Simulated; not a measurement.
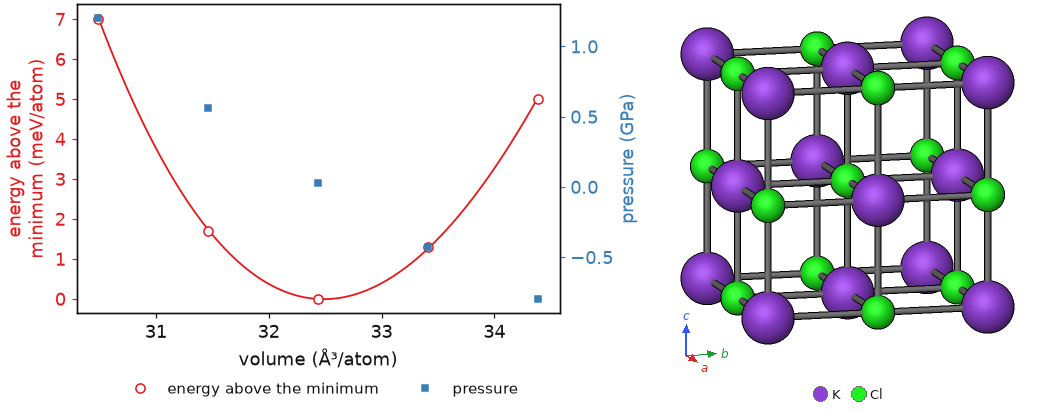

The picture above shows the energy above the minimum and pressure against volume for KCl, space group Fm-3m (No. 225). The conventional cell is drawn beside the plot.

Cell as given: a = 4.510 Å, b = 4.510 Å, c = 4.510 Å, α = 60.00°, β = 60.00°, γ = 60.00°; 2 atoms.

Computed with an electronic-structure code: third-order Birch-Murnaghan fit to density functional energies at scaled volumes of the given relaxed cell, shape and atoms relaxed at each volume (as far as symmetry leaves them free); energies count from the fitted minimum; plane waves with PAW datasets, Γ-centred k mesh. Level: PBE, no spin polarisation.

| setting | value |
| --- | --- |
| wave cutoff | 420 eV |
| k mesh | 6×6×6 |
| occupations | Gaussian |
| smearing width | 0.02 eV |

Tabulate the plotted points.

```
volume (Å³/atom)  energy above the minimum (meV/atom)  pressure (GPa)
          30.491                                  7.0            1.20
          31.464                                  1.7            0.56
          32.437                                  0.0            0.03
          33.410                                  1.3           -0.43
          34.383                                  5.0           -0.80
```

Wall times with 2 atoms in the input, where recorded: PBE single point (4 runs), 0.98 to 1.1 s each on one thread; PBE cell relaxation, 1.3 s on 4 threads. They ran on Arm Neoverse V2. The times give a sense of scale, and aren't a controlled comparison. The hosts were shared with other jobs. The program was a development build.
